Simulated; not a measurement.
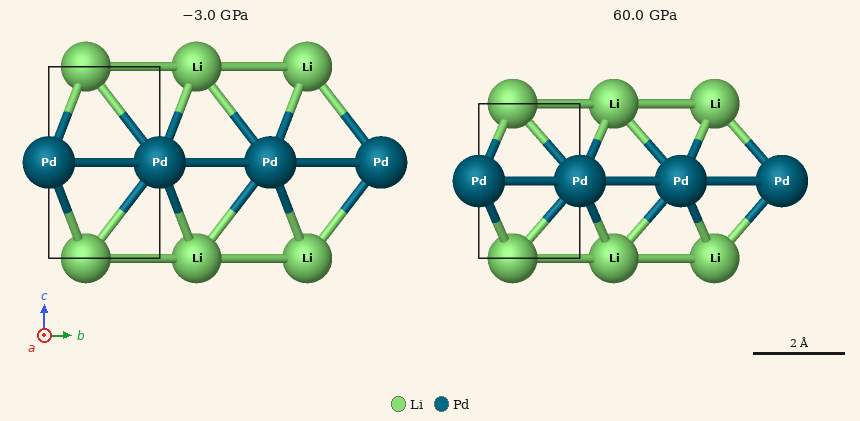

Crystalline LiPd (set up in P-6m2), relaxed (cell and atoms) at several target pressures. The picture shows the first and the last member. Style: ball-and-stick. Shown: the cell of the calculation, repeated 1 × 3 × 1 with one cell outlined, along the a axis.

Computed with an electronic-structure code: DFT PBE, scalar-relativistic, plane waves, PAW. Settings: plane-wave cutoff 420 eV; k-point mesh 18 × 18 × 10 at −3.0 to 8.0, 18 × 18 × 12 at 15.0 to 60.0 GPa; occupations gaussian; smearing width 0.1 eV; no spin polarisation; cell and atoms relaxed; force threshold 0.008 eV/Å.

| pressure (GPa) | volume (Å³/atom) | a (Å) | c (Å) |
| --- | --- | --- | --- |
| −3.0 | 14.727 | 2.831 | 4.245 |
| 0.0 | 14.113 | 2.798 | 4.162 |
| 3.0 | 13.621 | 2.772 | 4.092 |
| 8.0 | 12.968 | 2.738 | 3.995 |
| 15.0 | 12.257 | 2.702 | 3.877 |
| 30.0 | ? | ? | ? |
| 60.0 | 9.879 | 2.582 | 3.422 |

> Fill in the missing row.

Murnaghan's form V = V₀(1 + B′P/B₀)^(−1/B′), with V₀ = 14.113 Å³ from the row at zero pressure, fits the other rows with B₀ = 79.5 GPa and B′ = 3.80 (largest miss 0.027 Å³). At 30.0 GPa it gives 14.113 × (1 + 3.80 × 30.0/79.5)^(−1/3.80) = 11.168 Å³ per atom. The calculation gives 11.193 Å³/atom (a = 2.647 Å, c = 3.688 Å). The estimate is 0.025 Å³/atom too low. From the first member to the last: Li–Pd 2.679 → 2.269 Å, Li–Li 2.831 → 2.582 Å, Pd–Pd 2.831 → 2.582 Å.

The whole series:

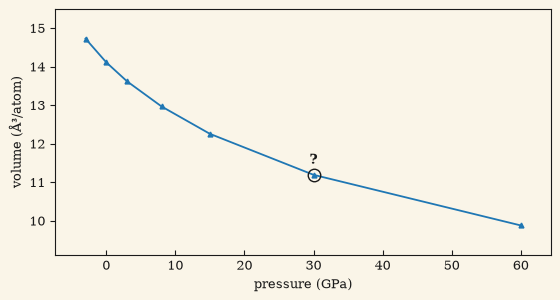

Timing: 7 of the runs behind this (inputs of 2 atoms) took 22 to 45 s of wall time each (median 32 s), on one thread of Intel Xeon 6975P-C (Granite Rapids), where recorded. Among them: PBE cell relaxation, 22 s. Launch command of the longest: `dft run input.yaml --threads 1 --pin off --max-ram 1331MiB --backend cpu --events-out ev --progress --plain --runs-dir out`. Some hosts were shared, so the times are rough. The program was a development build.
